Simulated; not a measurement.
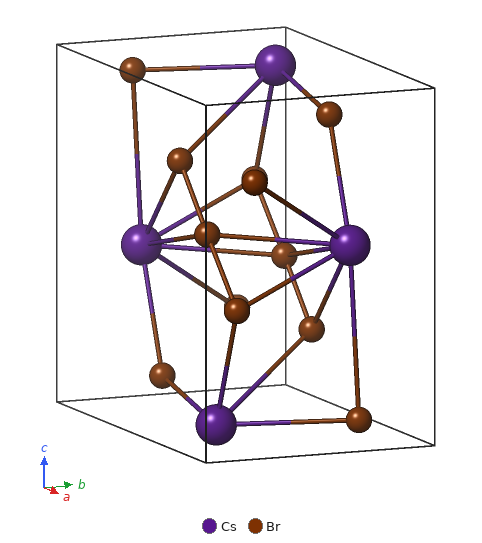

Crystal structure, ball-and-stick style, seen slightly off an axis. The frame is the conventional unit cell; atoms at its boundary are shown with their periodic copies.

CsBr$_{3}$, space group Pnma (No. 62), a = 10.075 Å, b = 6.632 Å, c = 9.672 Å, α = 90.00°, β = 90.00°, γ = 90.00°. It goes back to a structure listed in the Materials Project. Earlier steps of the study, as a rule a relaxation of our own, may have changed the cell and positions, so they can lie some per cent off the listed ones. It was run through an electronic-structure code as a DFT input.

This one geometry was computed with an electronic-structure code (DFT, plane waves, PAW) at five levels of theory: PBE with spin-orbit coupling, HSE06, PBE, r2SCAN and PBE0. It was relaxed beforehand with r2SCAN.

How does the band gap change with the level of theory?

Answer. PBE with spin-orbit coupling: a gap of 2.14 eV, indirect; PBE: a gap of 2.22 eV, indirect; r2SCAN: a gap of 2.48 eV, indirect; HSE06: a gap of 3.32 eV, indirect; PBE0: a gap of 4.05 eV, indirect.

Collect the results in a table.

Answer.
| level | cutoff (eV) | k-mesh of the run's cell | gap (eV) | pressure (GPa) |
| --- | --- | --- | --- | --- |
| PBE with spin-orbit coupling | 420 | 4×4×4 | 2.14 | 0.7 |
| HSE06 | 420 | 2×2×2 | 3.32 | 0.1 |
| PBE | 420 | 4×4×4 | 2.22 | 0.7 |
| r2SCAN | 500 | 4×4×4 | 2.48 | 0.0 |
| PBE0 | 420 | 2×2×2 | 4.05 | 0.0 |

Gaps are taken on the k-mesh, the band path or extra points of each run.

Time and hardware: 5 timed runs behind this (inputs of 16 atoms) needed 10 to 93 s of wall time each (median 18 s), on one NVIDIA H100 GPU, with 2 threads of AMD EPYC 7R13 (Zen 3). Among them: PBE band structure, 10 s; r2SCAN single point, 11 s; PBE0 single point, 77 s; HSE06 single point, 93 s. This isn't a like-for-like benchmark. The hosts were shared with other jobs. The program was a development build.
